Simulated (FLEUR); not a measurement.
System: CoO, space group P3m1 (No. 156), 4 atoms in the cell; a = 3.198 Å, c = 5.229 Å (hexagonal axes). A Hubbard U on Co d is varied; the state is ferromagnetic throughout. Method: PBEsol, all-electron, collinear spin, ferromagnetic start, no spin-orbit coupling, 8×8×4 k mesh (FLEUR).

How will the gap change from U = 0 to 5 eV?

At U = 0 eV there is no gap on the mesh; one opens between U = 0 and 2 eV and reaches 0.54 eV at U = 5 eV. It grows by about 0.12 eV for each eV of U. The largest site moment rises from 2.41 to 2.62 μB.

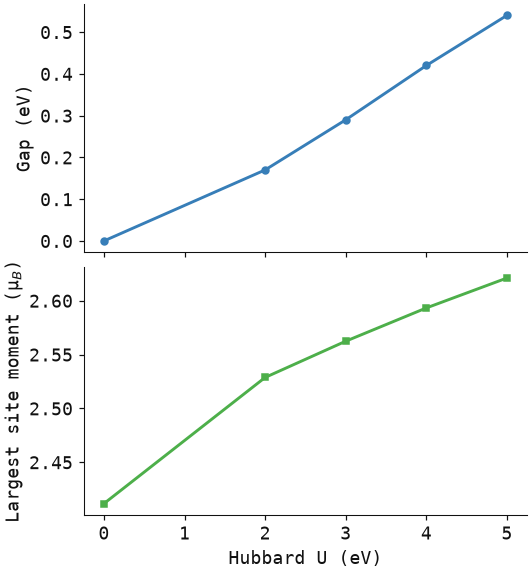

Band gap on the k mesh and largest site moment against U.

| U (eV) | gap (eV) | moment (μB) |
| --- | --- | --- |
| 0 | none | 2.41 |
| 2 | 0.17 | 2.53 |
| 3 | 0.29 | 2.56 |
| 4 | 0.42 | 2.59 |
| 5 | 0.54 | 2.62 |

The magnetic state is the one that this start led to; another may lie lower. Most measured crystals of this composition in the Crystallography Open Database have another space group (No. 225). The size of a U depends on the program's projectors, so values don't carry over to other programs.

Run times: 5 timed runs behind this (PBEsol+U single point; inputs of 4 atoms) took 19 to 22 min of wall time each (median 20 min), on one thread of Arm Neoverse V2. Launch command: `inpgen -f crystal.txt -profile fastHighL; fleur_MPI`. The hosts were shared with other jobs.
